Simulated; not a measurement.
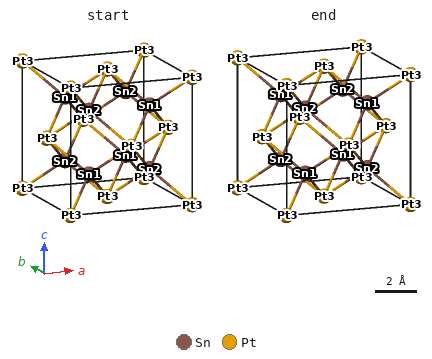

The structure of solid Sn2Pt (set up in Fm-3m) before (left) and after (right) a relaxation, at one scale.

The picture is a ball-and-stick view of the conventional cell (4 times the calculation's cell), seen slightly off an axis. Lengths and directions refer to the drawn axes.

Computed with an electronic-structure code, DFT PBE, scalar-relativistic, plane waves, PAW. Settings: plane-wave cutoff 420 eV; k-point mesh 12 × 12 × 12; occupations gaussian; smearing width 0.1 eV; no spin polarisation; cell and atoms relaxed; force threshold 0.005 eV/Å; at most 80 steps.

Question: What changed between the two?

Answer: The energy falls by 75.5 meV per cell of the calculation in 3 accepted moves (5 points after the start). All forces vanish by symmetry, so only the cell relaxes. Pressure: 6.36 GPa at the start and −0.01 GPa at the end. The line search rejected the trial step at point 1 of the run, counted from 0. At 1 point the geometry stayed and the basis and grid were re-selected for the new cell (energy shift of 1.7 meV per cell of the calculation at most each time). No atom moves by more than 0.005 Å relative to the cell. Cell: a = b = c 6.425 → 6.553 Å (+2.0 %). Volume +6.1 %. Among the contacts that change: Sn1–Pt3 2.782 → 2.838 Å. The space group stays Fm-3m (No. 225).

The PBE cell relaxation behind this (3 atoms in its input) took 76 s of wall time on 4 threads of Intel Xeon at 2.5 GHz (Skylake/Cascade Lake), with a peak memory of 0.5 GiB. The command was `dft run input.yaml --threads 4 --pin off --max-ram 10240MiB --backend cpu --events-out ev --progress --plain --runs-dir out`. The host was shared, so the time is rough. The program was a development build.
